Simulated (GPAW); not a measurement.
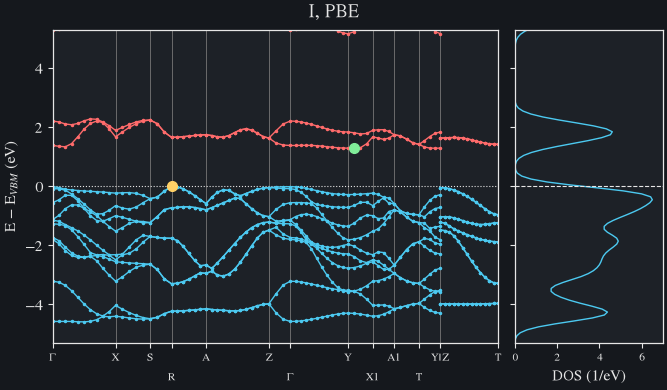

Band structure and density of states of I, space group Cmce (No. 64), 4 atoms in the primitive cell (a = 4.35 Å, b = 4.35 Å, c = 9.79 Å, α = 90.00°, β = 90.00°, γ = 66.76°). Method: PBE, GPAW PAW data sets (gpaw-data 1.2.1), no spin polarisation, no spin-orbit coupling, 6×6×3 k mesh, 600 eV cutoff, Fermi-Dirac smearing of 0.05 eV (GPAW). Energies are counted from the top of the valence band. The DOS curve is built from the levels of the k mesh with Gaussians 0.55 eV wide, which also blur the band edges; ripples of that width can come from the mesh.

A semiconductor. The gap along this path is 1.28 eV and indirect, from the valence-band top at R to the conduction-band bottom between Y and X1; the smallest direct gap is 1.39 eV, at Γ. At Y the lowest conduction band lies only 0.01 eV higher. At Γ the top valence band lies only 0.02 eV lower. Two bands meet at the valence-band top at R: it is doubly degenerate (spin aside). The top valence band spans 1.0 eV and the lowest conduction band 1.0 eV. The direct gaps are 1.67 eV at Z, 2.33 eV at A and 2.38 eV at T.

Spin-orbit coupling is left out, which matters for I. LDA, GGA and most meta-GGA functionals understate gaps. In reduced coordinates of the cell that was run, X is (0.359, −0.359, 0), S is (0, −0.5, 0), R is (0, −0.5, −0.5), A is (0.359, −0.359, −0.5), Z is (0, 0, −0.5), Y is (−0.5, −0.5, 0), X1 is (−0.359, −0.641, 0), A1 is (−0.359, −0.641, −0.5) and T is (−0.5, −0.5, −0.5).

Cost: the PBE band structure behind this (4 atoms in its input) took 3.6 min of wall time on one thread of Intel Xeon Platinum 8488C (Sapphire Rapids). The host was shared with other jobs, which can slow a run.
